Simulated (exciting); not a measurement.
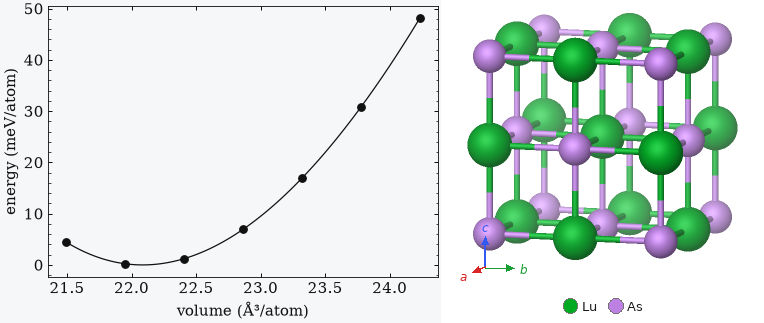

Plotted: energy against volume for LuAs, space group Fm-3m (No. 225). The conventional cell is drawn beside the plot.

The given structure:
```
CELL_PARAMETERS angstrom
0.00000 2.83819 2.83819
2.83819 0.00000 2.83819
2.83819 2.83819 0.00000
ATOMIC_POSITIONS crystal
Lu 0.50000 0.50000 0.50000
As 0.00000 0.00000 0.00000
```

Calculation (exciting sodium): all-electron LAPW DFT, no spin polarisation; energies at scaled volumes of the given cell, shape and fractions fixed, counted from the fit's minimum, third-order Birch-Murnaghan fit. Level: PBEsol.

- k mesh: 8×8×8
- occupations: Fermi–Dirac
- smearing width: 0.05 eV
- potentials: all electron LAPW+lo, shipped species files
- program settings: rgkmax 9

This calculation gives: equilibrium volume 22.09 Å³/atom and bulk modulus 85.9 GPa.

Now Lu is replaced by La on all its sites, which gives LaAs in the same structure. How do these quantities change?

The equilibrium volume rises from 22.09 to 28.53 Å³/atom (+29 %) and the bulk modulus falls from 85.9 to 71.1 GPa (−17 %).

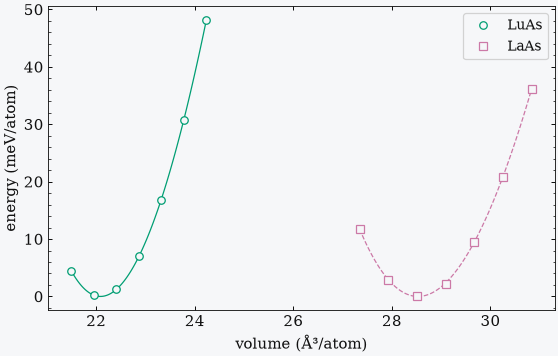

The two results together.

V0 and the bulk modulus come from third-order Birch–Murnaghan fits.

Run times: 14 of the runs behind this (PBEsol equation of state; inputs of 2 atoms) needed 68 s to 4.4 min of wall time each (median 2.1 min), on one thread of AMD EPYC 9R45 (Zen 5) or Arm Neoverse V2. Launch command: `OMP_NUM_THREADS=1 exciting_smp`. The hosts were shared with other jobs, which can slow a run.
